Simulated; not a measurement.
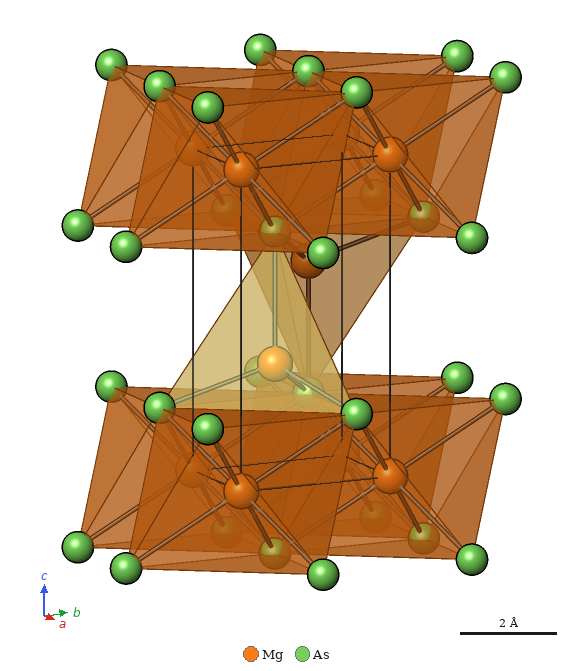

We look at a polyhedral model of the crystal slightly off an axis. Atoms at the boundary of the conventional unit cell (the box) are drawn once for each face, edge or corner they touch. Some neighbours outside the box are added.

Mg3As2, space group P-3m1 (No. 164), a = 4.296 Å, b = 4.296 Å, c = 6.765 Å, α = 90.00°, β = 90.00°, γ = 120.00°. It goes back to a structure as deposited in the Crystallography Open Database. Earlier steps of the study may have refined or changed the cell and positions. It went into a calculation with the program.

This one geometry was computed with an electronic-structure code (DFT, plane waves, PAW) at four levels of theory: r2SCAN, PBE with spin-orbit coupling, LDA and PBE.

**Which level gives the highest pressure at this volume, and what does that say about its equilibrium volume?**

Highest: PBE with spin-orbit coupling (0.0 GPa) and PBE (0.0 GPa), which points to the largest equilibrium volume. Lowest, with the smallest volume: LDA (-3.4 GPa). Levels within 0.5 GPa of each other can't be told apart.

**How does the band gap change with the level of theory?**

LDA: a gap of 0.70 eV, direct; PBE with spin-orbit coupling: a gap of 0.83 eV, direct; PBE: a gap of 0.86 eV, direct; r2SCAN: a gap of 1.41 eV, indirect.

**Collect the results in a table.**

| level | cutoff (eV) | k-mesh of the run's cell | gap (eV) | pressure (GPa) |
| --- | --- | --- | --- | --- |
| r2SCAN | 500 | 9×9×4 | 1.41 | -1.4 |
| PBE with spin-orbit coupling | 420 | 9×9×4 | 0.83 | 0.0 |
| LDA | 420 | 9×9×4 | 0.70 | -3.4 |
| PBE | 420 | 9×9×4 | 0.86 | 0.0 |

Gaps are taken on the k-mesh, the band path or extra points of each run.

Wall times with 5 atoms in the input: PBE single point, 72 s; LDA single point, 72 s; r2SCAN single point, 2 min; PBE single point with spin-orbit coupling, 3.3 min. They ran on one thread of Arm Neoverse V1. Launch command: `dft run input.yaml --threads 1 --pin off --max-ram 2560MiB --backend cpu --events-out ev --progress --plain --runs-dir out`. This isn't a like-for-like benchmark. The hosts were shared, so the times are rough. The program was a development build.
